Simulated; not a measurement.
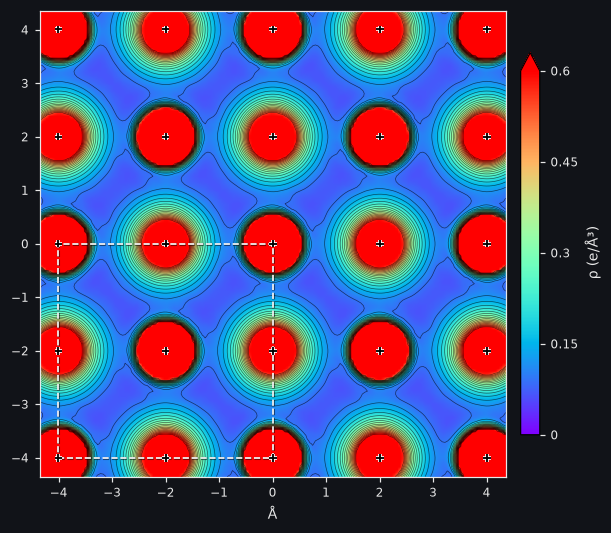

The valence charge density (pseudo) on a plane through atoms (crosses mark nuclei in the plane).

These are results of DFT, HSE06, plane waves, PAW, not measurements.

Candidates:
A. LiH, a = 4.01 Å, b = 4.01 Å, c = 4.01 Å, α = 90.00°, β = 90.00°, γ = 90.00°. Space group Fm-3m; started from the rocksalt prototype, which need not be the ambient phase.
B. Rb₃Bi, a = 9.12 Å, b = 9.12 Å, c = 9.12 Å, α = 90.00°, β = 90.00°, γ = 90.00°. Space group Fm-3m; started from the cubic alkali pnictide (D0_3 / full Heusler) prototype, which need not be the ambient phase; changed on purpose from its base cell (hydrostatic strain +1.5%).
C. KMgH₃, a = 3.99 Å, b = 3.99 Å, c = 3.99 Å, α = 90.00°, β = 90.00°, γ = 90.00°. Space group Pm-3m; started from the measured structure prototype, which need not be the ambient phase.

**Which candidate gave the map?**

Candidate A: LiH on the (010) plane of the conventional cell, which holds Li and H. Li–H (2.00 Å): ρ is about 0.13 e/Å³ halfway.

Timing: 3 timed runs behind this (HSE06 single point; inputs of 2 to 5 atoms) took 7.6 to 66 s of wall time each, on 4 threads of Arm Neoverse V1 or Arm Neoverse V2. The hosts were shared, so the times are rough. The program was a development build.
